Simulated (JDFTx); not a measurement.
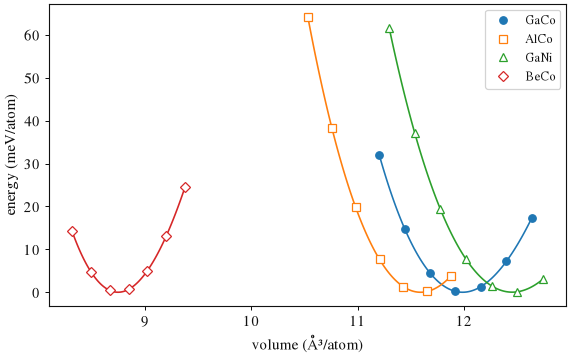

The figure shows the energy against volume, with one curve for each compound, for AlCo, BeCo, GaCo and GaNi (all in space group Pm-3m (No. 221)).

Method: plane-wave DFT, collinear spins; energies at scaled volumes of the given cell, shape and fractions fixed, counted from the fit's minimum, third-order Birch-Murnaghan fit (JDFTx 1.7.0 (patched build)). Level: PBE, collinear spin.

| setting | value |
| --- | --- |
| occupations | Fermi–Dirac |
| smearing width | 0.05 eV |
| potentials | PseudoDojo SR PBE 0.5 standard |

Settings that differ: GaCo: density cutoff 10400 eV, wave cutoff 1310 eV, k mesh 9×9×9; AlCo: density cutoff 10400 eV, wave cutoff 1310 eV, k mesh 9×9×9; GaNi: density cutoff 10700 eV, wave cutoff 1330 eV, k mesh 9×9×9; BeCo: density cutoff 10400 eV, wave cutoff 1310 eV, k mesh 10×10×10.

Give the values behind the plot as a table.

GaCo:
```
volume (Å³/atom)  energy (meV/atom)
           11.20              31.93
           11.44              14.81
           11.68               4.47
           11.92               0.19
           12.16               1.29
           12.40               7.18
           12.63              17.21
```

AlCo:
```
volume (Å³/atom)  energy (meV/atom)
           10.53              64.06
           10.76              38.37
           10.98              19.81
           11.21               7.65
           11.43               1.30
           11.65               0.19
           11.88               3.80
```

GaNi:
```
volume (Å³/atom)  energy (meV/atom)
           11.30              61.53
           11.54              37.02
           11.78              19.31
           12.02               7.68
           12.26               1.47
           12.50               0.09
           12.74               3.01
```

BeCo:
```
volume (Å³/atom)  energy (meV/atom)
          8.3180              14.24
          8.4950               4.78
          8.6720               0.43
          8.8490               0.67
          9.0260               5.04
          9.2029              13.12
          9.3799              24.56
```
